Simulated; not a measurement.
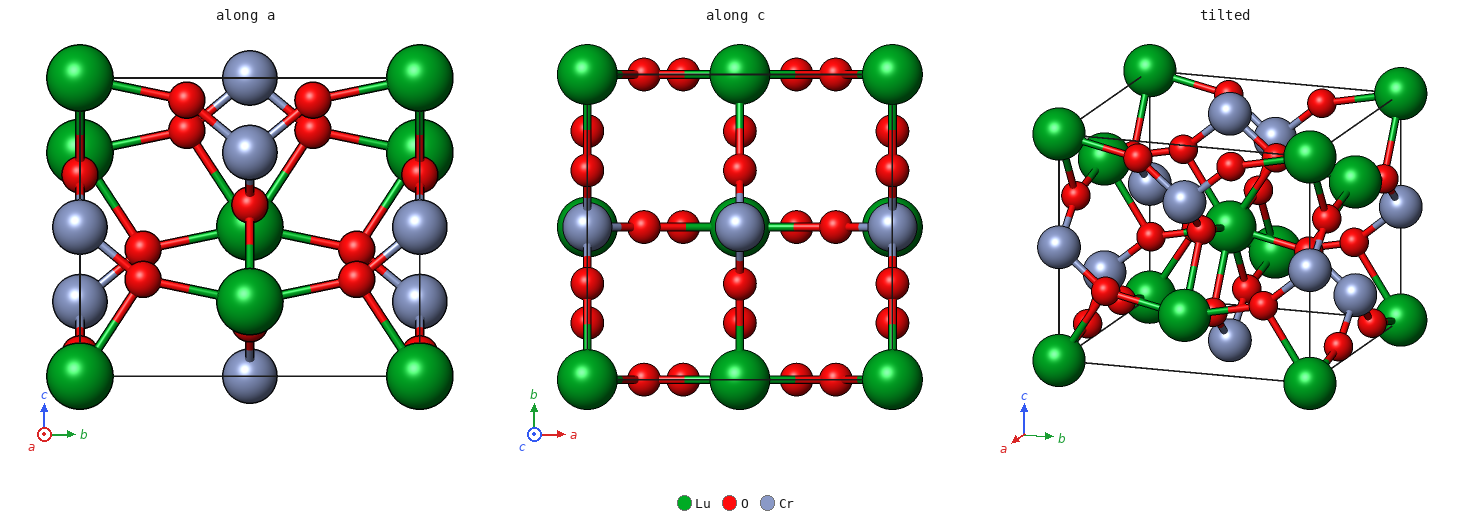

Crystal structure, ball-and-stick style, seen along the a axis, along the c axis and slightly off an axis. The conventional unit cell is outlined; an atom on or near a face, edge or corner is repeated at each equivalent position. Cell: a = 7.087 Å, b = 7.087 Å, c = 6.218 Å, α = 90.00°, β = 90.00°, γ = 90.00°.

The compound is LuCrO4. Symmetry: I4_1/amd (No. 141), body-centred tetragonal lattice. With Z = 4, the cell contains 4 Lu, 4 Cr, 16 O. Lu is linked to eight O at about 2.3 to 2.4 Å. Each O atom is coordinated by two Lu and one Cr (about 2.3 to 2.4 Å to Lu, 1.7 Å to Cr). About every Cr there are four O in a distorted tetrahedral arrangement at about 1.7 Å. The bonds build a three-dimensional framework.

It derives from a structure as deposited in the Crystallography Open Database, scaled to 98.1 % of the listed volume. What is shown is the relaxed result from DFT, PAW plane waves, PBE+U.

Time and hardware: the run behind this (12 atoms in its input) needed 4 min of wall time on 2 threads of Arm Neoverse V1, with a peak memory of 0.74 GiB. The host was shared, so the time is rough. The program was a development build.
